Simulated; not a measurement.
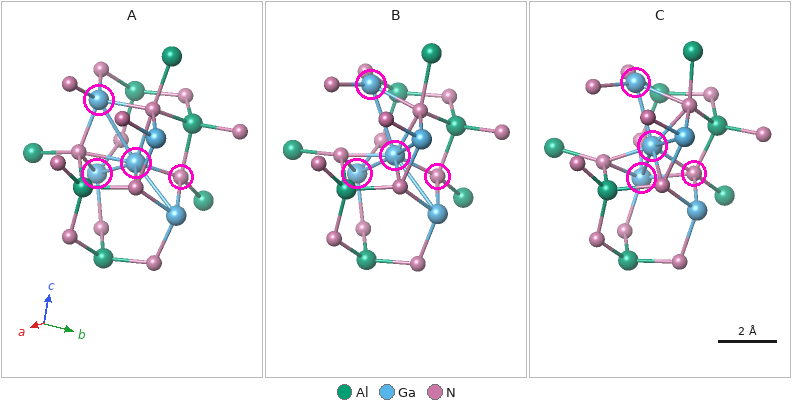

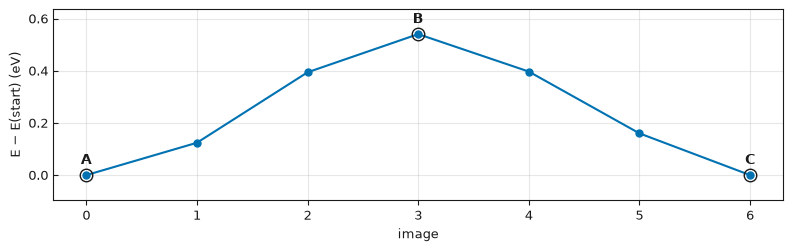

A nudged-elastic-band calculation for a defect cell of composition Al$_{4}$Ga$_{5}$N$_{8}$ (17 atoms in the cell). Images are numbered from 0 (start) to 6 (end). Frames A to C are images 0, 3, 6. A ball-and-stick model of the atoms within 4.0 Å of the middle of the path, seen slightly off an axis. The atoms that move most are ringed. Bonds to atoms that aren't drawn are left out.

Method: DFT PBE, scalar-relativistic, plane waves, PAW. Run with plane-wave cutoff 420 eV; k-point mesh 3 × 3 × 3; Gaussian smearing 0.02 eV; 5 movable images; climbing image.

**What happens along the path, and what is the barrier?**

The two ends have the same energy, and the highest point, image 3, lies 0.54 eV above the start. A Ga atom travels furthest, 0.81 Å from end to end, along [2 −1 2], on a straight line. It doesn't move alone: Ga (0.70 Å), Ga (0.61 Å), N (0.43 Å), N (0.55 Å) move with it. The band converged in 19 iterations. The largest component of the band force went from 1.2 to 0.039 eV/Å. The climbing image converged on the top of the path. Its curvatures weren't checked.

Limits of the set-up: the cell has an odd number of electrons but was run without spin polarisation; the periodic images lie only 6.3 Å apart, so the values are limited by the cell's size.

The run took 15 min on 4 threads of Intel(R) Xeon(R) Processor @ 2.50GHz (Skylake/Cascade Lake), with other jobs on the host, peak memory 1.5 GiB.
